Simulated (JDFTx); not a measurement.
**Single-point calculation at one volume of an equation of state of Al**

The run: single-point calculation at one volume of an equation of state of Al (Fm-3m, 1 atom in the cell). Method and program: Kohn-Sham DFT of a periodic cell, RPBE, PseudoDojo-SR-PBE-0.5-standard, no spin polarisation (JDFTx 1.7.0 (patched build)).

The structure derives from an entry of the Crystallography Open Database. It belongs to a series of runs on one base structure; here: volume scaled by 1.0.

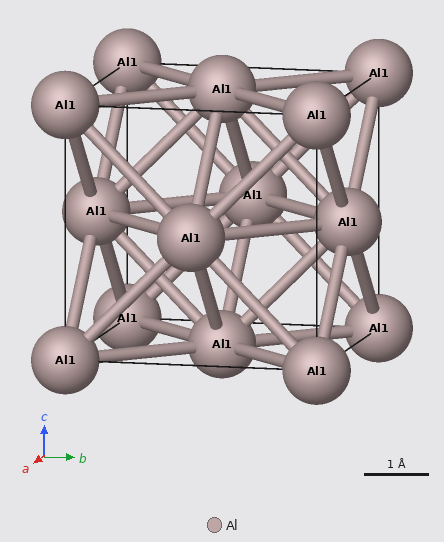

**Figure 1.** The structure (ball-and-stick view of the cell 4 times as large as that of the calculation, set on its symmetry axes, seen slightly off an axis; atoms are numbered from 1 in the order of the input).

## Results in brief

```tsv
quantity	value
outcome	converged
space group (tolerance 0.01 Å)	Fm-3m (225)
electrons treated	3
free energy	−56.7530 eV
Fermi energy	7.883 eV
gap on the k-point mesh	none (metallic)
pressure	−0.54 GPa
largest force (length of the vector)	under 0.001 eV/Å
hardware	1 thread of Arm Neoverse V2, 24 GiB of memory available, shared host
wall time	5.3 s
peak memory	0.05 GiB
```

## Input
```
lattice Face-Centered Cubic 7.6526538115
coords-type Lattice
ion Al     0.0000000000     0.0000000000     0.0000000000 1

ion-species pseudo/Al.upf
elec-cutoff 20
elec-ex-corr gga-x-rpbe gga-c-pbe
kpoint-folding 11 11 11
elec-smearing Fermi 0.0018374661
elec-n-bands 6
electronic-SCF nIterations 100 energyDiffThreshold 1e-09
electronic-minimize nIterations 30 energyDiffThreshold 1e-7
forces-output-coords Cartesian

dump-name run.$VAR
dump End Ecomponents EigStats BandEigs Kpoints Forces Stress
```

Command:
```bash
jdftx -c 1 -i Al.in -o Al.out
```

## What the program printed
```
*************** JDFTx 1.7.0 (patched build) ***************

Input parsed successfully to the following command list (including defaults):
[... the input with its defaults ...]

---------- Setting up symmetries ----------

Found 48 point-group symmetries of the bravais lattice
Found 48 space-group symmetries with basis
Applied RMS atom displacement 0 bohrs to make symmetries exact.

---------- Initializing the Grid ----------
R =
[            0      3.82633      3.82633  ]
[      3.82633            0      3.82633  ]
[      3.82633      3.82633            0  ]
unit cell volume = 112.041
G =
[  -0.821047   0.821047   0.821047  ]
[   0.821047  -0.821047   0.821047  ]
[   0.821047   0.821047  -0.821047  ]
Minimum fftbox size, Smin = [  24  24  24  ]
Chosen fftbox size, S = [  24  24  24  ]

---------- Exchange Correlation functional ----------
Initialized LibXC exchange functional 'Hammer, Hansen, and Norskov'
Initialized LibXC correlation functional 'Perdew, Burke & Ernzerhof'

---------- Setting up pseudopotentials ----------
Width of ionic core gaussian charges (only for fluid interactions / plotting) set to 0

Reading pseudopotential file 'pseudo/Al.upf':
  'Al' pseudopotential, 'PBE' functional
  Generated using ONCVPSP code by D. R. Hamann
  3 valence electrons, 2 orbitals, 6 projectors, 1001 radial grid points, with lMax = 2
    3S    l: 0   occupation:  2.0   eigenvalue: -0.284914
    3P    l: 1   occupation:  1.0   eigenvalue: -0.099668
  Core radius for overlap checks: 1.74 bohrs.

Initialized 1 species with 1 total atoms.

Folded 1 k-points by 11x11x11 to 1331 k-points.

---------- Setting up k-points, bands, fillings ----------
Reduced to 56 k-points under symmetry.
Computing the number of bands and number of electrons
Calculating initial fillings.
nElectrons:   3.000000   nBands: 6   nStates: 56

----- Setting up reduced wavefunction bases (one per k-point) -----
average nbasis = 478.666 , ideal nbasis = 478.647

---------- Setting up ewald sum ----------
Optimum gaussian width for ewald sums = 1.950672 bohr.
Real space sum over 2197 unit cells with max indices [  6  6  6  ]
Reciprocal space sum over 2197 terms with max indices [  6  6  6  ]

---------- Allocating electronic variables ----------
Initializing wave functions:  linear combination of atomic orbitals
Note: number of bands (6) exceeds available atomic orbitals (4)
Al pseudo-atom occupations:   s ( 2 )  p ( 1 )
	FillingsUpdate:  mu: +0.309395816  nElectrons: 3.000000
LCAOMinimize: Iter:   0  F: -2.0602163166178631  |grad|_K:  1.380e-04  alpha:  1.000e+00
	FillingsUpdate:  mu: +0.309432995  nElectrons: 3.000000
LCAOMinimize: Iter:   1  F: -2.0602349157702524  |grad|_K:  7.996e-07  alpha:  9.682e-01  linmin:  5.532e-02  cgtest: -4.981e-01
	FillingsUpdate:  mu: +0.309432992  nElectrons: 3.000000
LCAOMinimize: Iter:   2  F: -2.0602349162493030  |grad|_K:  4.015e-07  alpha:  9.904e-01  linmin:  4.993e-05  cgtest:  5.053e-01
LCAOMinimize: Encountered beta<0, resetting CG.
	FillingsUpdate:  mu: +0.309432884  nElectrons: 3.000000
LCAOMinimize: Iter:   3  F: -2.0602349164062557  |grad|_K:  1.773e-09  alpha:  9.664e-01  linmin:  3.435e-02  cgtest: -2.448e-01
LCAOMinimize: Converged (|Delta F|<1.000000e-06 for 2 iters).

-------- Electronic minimization -----------
Will mix electronic density at each iteration.
	FillingsUpdate:  mu: +0.309432884  nElectrons: 3.000000
	FillingsUpdate:  mu: +0.289926896  nElectrons: 3.000000
SCF: Cycle:  0   F: -2.085363323725968   dF: -2.513e-02   |Residual|: 9.704e-03   |deigs|: 6.052e-01
	FillingsUpdate:  mu: +0.289681858  nElectrons: 3.000000
SCF: Cycle:  1   F: -2.085614665876645   dF: -2.513e-04   |Residual|: 5.710e-03   |deigs|: 9.653e-03
	FillingsUpdate:  mu: +0.289690786  nElectrons: 3.000000
SCF: Cycle:  2   F: -2.085632863091062   dF: -1.820e-05   |Residual|: 2.466e-04   |deigs|: 2.037e-03
	FillingsUpdate:  mu: +0.289687236  nElectrons: 3.000000
SCF: Cycle:  3   F: -2.085634323461287   dF: -1.460e-06   |Residual|: 1.322e-04   |deigs|: 9.018e-04
	FillingsUpdate:  mu: +0.289686995  nElectrons: 3.000000
SCF: Cycle:  4   F: -2.085634684821788   dF: -3.614e-07   |Residual|: 2.496e-05   |deigs|: 8.437e-04
	FillingsUpdate:  mu: +0.289687659  nElectrons: 3.000000
SCF: Cycle:  5   F: -2.085634766619340   dF: -8.180e-08   |Residual|: 1.165e-05   |deigs|: 6.836e-04
	FillingsUpdate:  mu: +0.289688101  nElectrons: 3.000000
SCF: Cycle:  6   F: -2.085634783510177   dF: -1.689e-08   |Residual|: 9.652e-07   |deigs|: 8.936e-04
	FillingsUpdate:  mu: +0.289688133  nElectrons: 3.000000
SCF: Cycle:  7   F: -2.085634788884236   dF: -5.374e-09   |Residual|: 1.247e-06   |deigs|: 5.084e-04
	FillingsUpdate:  mu: +0.289688157  nElectrons: 3.000000
SCF: Cycle:  8   F: -2.085634789734986   dF: -8.507e-10   |Residual|: 1.124e-06   |deigs|: 2.342e-04
	FillingsUpdate:  mu: +0.289688230  nElectrons: 3.000000
SCF: Cycle:  9   F: -2.085634790127742   dF: -3.928e-10   |Residual|: 6.418e-07   |deigs|: 3.249e-04
SCF: Converged (|Delta E|<1.000000e-09 for 2 iters).

Setting wave functions to eigenvectors of Hamiltonian

# Stress tensor in Cartesian coordinates [Eh/a0^3]:
[  1.83068e-05            0            0  ]
[            0  1.83068e-05            0  ]
[            0            0  1.83068e-05  ]

# Ionic positions in lattice coordinates:
ion Al   0.000000000000000   0.000000000000000   0.000000000000000 1

# Forces in Cartesian coordinates:
force Al   0.000000000000000   0.000000000000000   0.000000000000000 1

# Energy components:
   Eewald =       -2.6960424241989838
       EH =        0.0036059959404096
     Eloc =        0.2295934901992852
      Enl =        0.3761658599351298
      Exc =       -1.0818834149656522
 Exc_core =        0.2325379996636279
       KE =        0.8505351213225034
-------------------------------------
     Etot =       -2.0854873721036804
       TS =        0.0001474180240619
-------------------------------------
        F =       -2.0856347901277421

IonicMinimize: Iter:   0  F: -2.085634790127742  |grad|_K:  0.000e+00
IonicMinimize: Converged (|grad|_K<1.000000e-04).

#--- Lowdin population analysis ---
# oxidation-state Al +0.045

Dumping 'run.eigStats' ...
	eMin: -0.118470 at state 0 ( [ +0.000000 +0.000000 +0.000000 ] spin 0 )
	HOMO: +0.289440 at state 32 ( [ +0.000000 +0.363636 -0.454545 ] spin 0 )
	mu  : +0.289688
	LUMO: +0.290434 at state 38 ( [ +0.090909 +0.181818 +0.454545 ] spin 0 )
	eMax: +0.963063 at state 28 ( [ +0.000000 +0.272727 -0.363636 ] spin 0 )
	HOMO-LUMO gap: +0.000994
	Optical gap  : +0.023736 at state 32 ( [ +0.000000 +0.363636 -0.454545 ] spin 0 )
Done!
```
